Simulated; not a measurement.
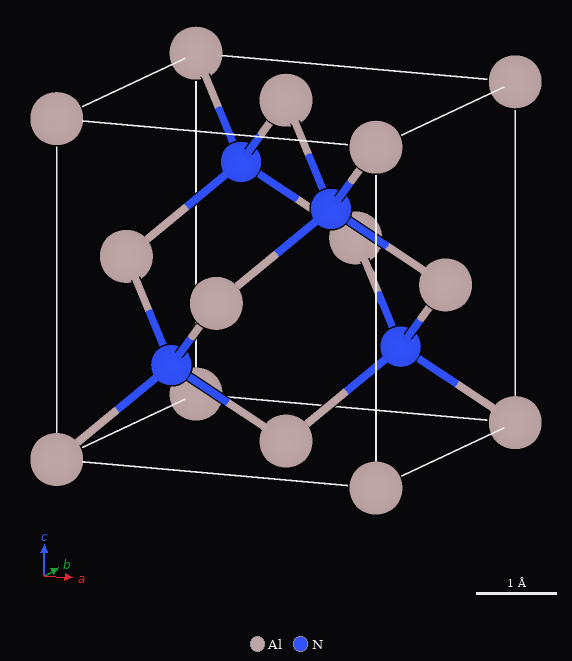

Normal modes of a crystal of AlN relaxed at −3 GPa, space group F-43m (No. 216), at the zone centre. A ball-and-stick model of the conventional cell (4 times the calculation's cell), seen slightly off an axis. Lengths and directions refer to the drawn axes.

Method: DFT PBEsol, scalar-relativistic, plane waves, PAW.

Input file:
```yaml
crystal:
  lattice:
    - [0.0, 2.200127532, 2.200127532]
    - [2.200127532, 0.0, 2.200127532]
    - [2.200127532, 2.200127532, 0.0]
  atoms:
    - { symbol: Al, position: [0.0, 0.0, 0.0] }
    - { symbol: "N", position: [0.75, 0.75, 0.75] }
basis:
  ecutwfc: 420
kpoints:
  mp_grid: { grid: [10, 10, 10] }
hamiltonian:
  xc: pbesol
scf:
  occupations: { method: fixed }
output:
  eigenvalues: true
phonons:
  method: dfpt
  dielectric: true
  rigid_motions: translations
  eigenvectors: true
```

Command:
```bash
dft run input.yaml --threads 1 --pin off --max-ram 3072MiB --backend cpu --events-out ev --progress --plain --runs-dir out
```

Frequencies are those without the non-analytic (LO–TO) term.

**Which optical modes does it have, at what frequencies, and is it stable there?**

The calculation's cell holds 2 atoms, so there are 3 optical modes, in 1 level. The optical modes span T₂. No level is unstable.

```tsv
level	symmetry	frequency (cm⁻¹)	activity
1	T₂	634	infrared- and Raman-active
```

The modes drawn as arrows (one member of each degenerate set):

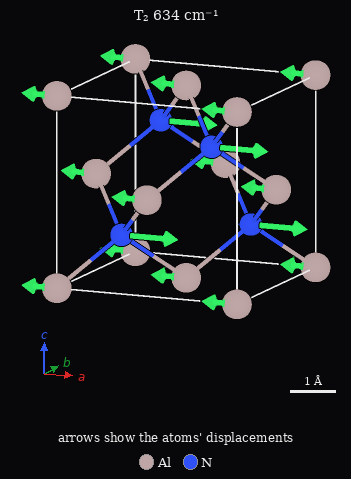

Cost: the PBEsol phonon run behind this took 13 s of wall time on one thread of Intel Xeon 6975P-C (Granite Rapids), with a peak memory of 0.49 GiB. The host was shared, so the time is rough. The program was a development build.
